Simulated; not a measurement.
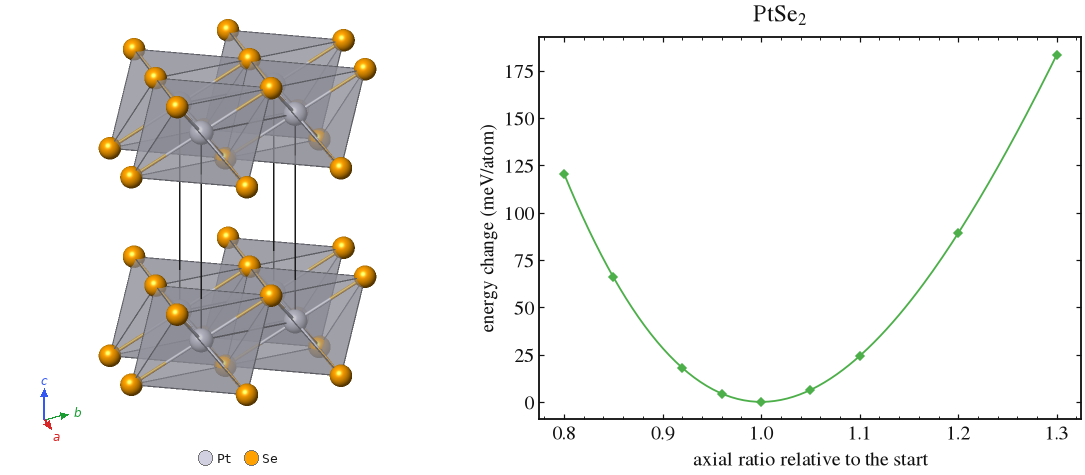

The plot gives the computed energy change against relative axial ratio for PtSe₂, space group P-3m1 (No. 164). The cell is drawn beside the plot.

The given structure:
```yaml
crystal:
  lattice:
    - [3.75166, 0.00000, 0.00000]
    - [-1.87583, 3.24903, 0.00000]
    - [0.00000, 0.00000, 6.52688]
  atoms:
    - { symbol: Pt, position: [0.00000, 0.00000, 0.00000] }
    - { symbol: Se, position: [0.33333, 0.66667, 0.20019] }
    - { symbol: Se, position: [0.66667, 0.33333, 0.79981] }
```

Calculation: deformation of a crystal at fixed volume, lengths along the axis scaled against those across it, fractional coordinates fixed, by plane-wave density functional theory with PAW datasets, free energies less that of the undisturbed cell, pressure positive in compression; scalar-relativistic. Level: PBE, no spin polarisation.

wave cutoff 420 eV; k mesh 12×12×6; occupations Gaussian; smearing width 0.05 eV; k shift (0, 0, 0) (mesh steps); start relaxed; path axial; axis direction (0, 0, 1) (Cartesian unit vector).

From this curve and the settings, what does the calculation give for the pressure and gap on the k mesh at the same points?

The pressure rises from −5.364 GPa at relative axial ratio 0.80 to 4.115 GPa at 1.30, and changes sign near 1.00. The gap on the k mesh stays open and runs from 0.213 eV at relative axial ratio 0.80 to 0.196 eV at 1.30, with its largest value, 1.047 eV, at 1.05.

| axial ratio relative to the start | pressure (GPa) | gap on the k mesh (eV) |
| --- | --- | --- |
| 0.80 | −5.364 | 0.213 |
| 0.85 | −3.846 | 0.370 |
| 0.92 | −1.909 | 0.551 |
| 0.96 | −0.916 | 0.702 |
| 1.00 | −0.011 | 0.868 |
| 1.05 | 0.995 | 1.047 |
| 1.10 | 1.865 | 0.961 |
| 1.20 | 3.216 | 0.646 |
| 1.30 | 4.115 | 0.196 |

Keep in mind: the atomic fractions, and in a volume scan the shape, are frozen while scaling, which makes layered, chain and framework solids too stiff.

Time and hardware: 9 of the runs behind this (PBE single point; inputs of 3 atoms) took 8.7 to 11 s of wall time each (median 10 s), on one thread of Intel Xeon Platinum 8259CL (Skylake/Cascade Lake). Launch command: `dft run input.yaml --threads 1 --pin off --max-ram 2560MiB --backend cpu --events-out ev --progress --plain --runs-dir out`. The hosts were shared, and the program was a development build.
